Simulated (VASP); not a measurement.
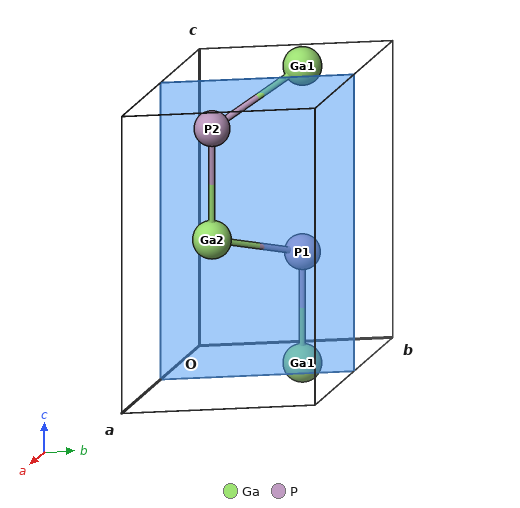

For GaP, the end point of a relaxation with VASP Kohn-Sham DFT of a periodic cell, revPBE, VASP PAW PBE potentials, recommended in VASP: the shaded plane is a symmetry element of the crystal. The drawing is computed from the coordinates (standard cell, symmetry found to 0.002 Å).

a = 3.905 Å, b = 3.905 Å, c = 6.433 Å, α = 90.00°, β = 90.00°, γ = 120.00°.

```csv
atom,x,y,z
Ga1,0.3333,0.6667,0.0000
Ga2,0.6667,0.3333,0.5000
P1,0.3333,0.6667,0.3740
P2,0.6667,0.3333,0.8740
```

> Is it a mirror or a glide plane, and what is the operation?

It is a glide plane with glide vector (0, 1/2, 1/2), parallel to (1 0 0), through (1/2, 1/2, 1/2): x, y, z → −x+1, −x+y+1, z+1/2.

> Onto which atom does it carry each atom (up to whole multiples of a, b and c)?

Ga1 → Ga2, Ga2 → Ga1, P1 → P2, P2 → P1.

> What is the crystal's space group?

P6₃mc, No. 186.

The revPBE cell relaxation behind this (4 atoms in its input) took 1.9 min (wall time) on one MPI rank of Intel Xeon Platinum 8559C (Emerald Rapids). The command was `mpirun -np 1 vasp_std > vasp.out`. The host was shared with other jobs, which can slow a run.
